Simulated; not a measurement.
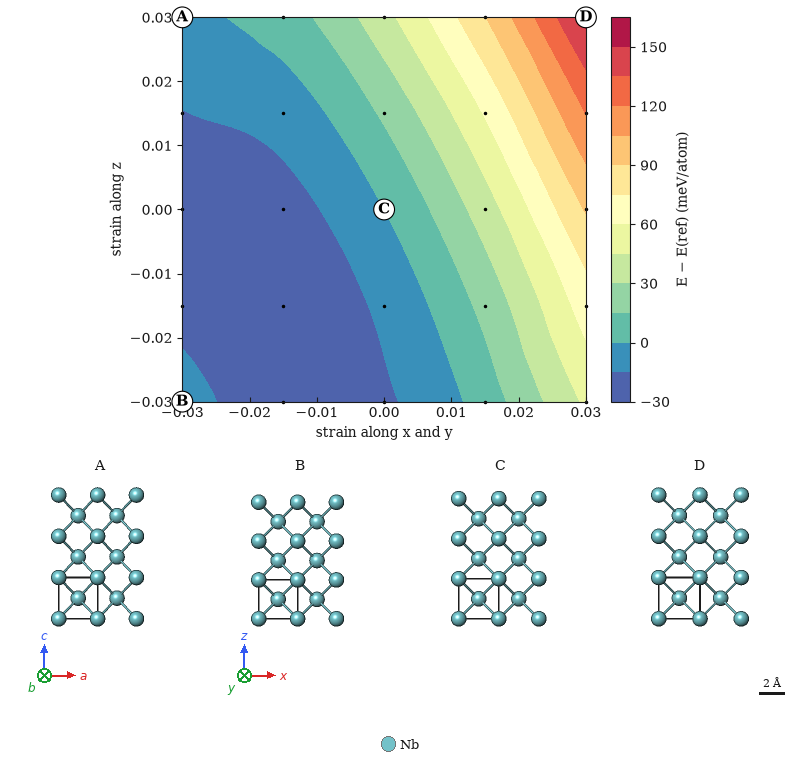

A scan of crystalline Nb (Im-3m): the cell is strained equally along x and y and separately along z, with the atoms kept at their fractional coordinates. x, y and z are the Cartesian axes of the input. The map is interpolated between the computed points (dots). The lettered frames are marked on it. The picture is a ball-and-stick view of the conventional cell (2 times the calculation's cell), repeated 2 × 3 × 3 with one cell outlined, seen along the b axis. Lengths and directions refer to the drawn axes.

Method: DFT PBEsol, scalar-relativistic, plane waves, PAW. (plane-wave cutoff 420 eV; k-point mesh 20 × 20 × 20; occupations gaussian; smearing width 0.15 eV; no spin polarisation). Energies (free energies at the smearing named) are counted from the cell as listed in its source, which wasn't relaxed.

> Describe the energy landscape.

In pairs of (strain along x and y; strain along z): the lowest computed point lies at (−0.015, −0.015) (−25.1 meV/atom), the highest at (0.030, 0.030) (153.9 meV/atom). The valley is tilted: raising the in-plane strain is made harder by raising the strain along z. Over the ranges scanned the energy rises more along the first axis, the in-plane strain. The pressure runs from −19.5 GPa at (0.030, 0.030) to 7.9 GPa at (−0.030, −0.030). The frames lie at A (−0.030, 0.030): −4.9 meV/atom, B (−0.030, −0.030): −9.1 meV/atom, C (0.000, 0.000): 0.0 meV/atom, D (0.030, 0.030): 153.9 meV/atom.

The computed points:

Rows: strain along x and y; columns: strain along z; values in meV/atom.

|  | −0.030 | −0.015 | 0.000 | 0.015 | 0.030 |
| --- | --- | --- | --- | --- | --- |
| −0.030 | −9.1 | −18.1 | −20.0 | −15.4 | −4.9 |
| −0.015 | −23.5 | −25.1 | −20.0 | −8.8 | 7.9 |
| 0.000 | −17.3 | −11.7 | 0.0 | 17.4 | 40.1 |
| 0.015 | 7.0 | 19.6 | 37.8 | 61.2 | 89.4 |
| 0.030 | 47.4 | 66.8 | 91.2 | 120.3 | 153.9 |

Time and hardware: 24 of the runs behind this (PBEsol single point) took 2.9 to 11 s of wall time each (median 7 s), on one thread of Arm Neoverse V1. Launch command: `dft run input.yaml --threads 1 --pin off --max-ram 2560MiB --backend cpu --events-out ev --progress --plain --runs-dir out`. The hosts were shared, so the times are rough. The program was a development build.
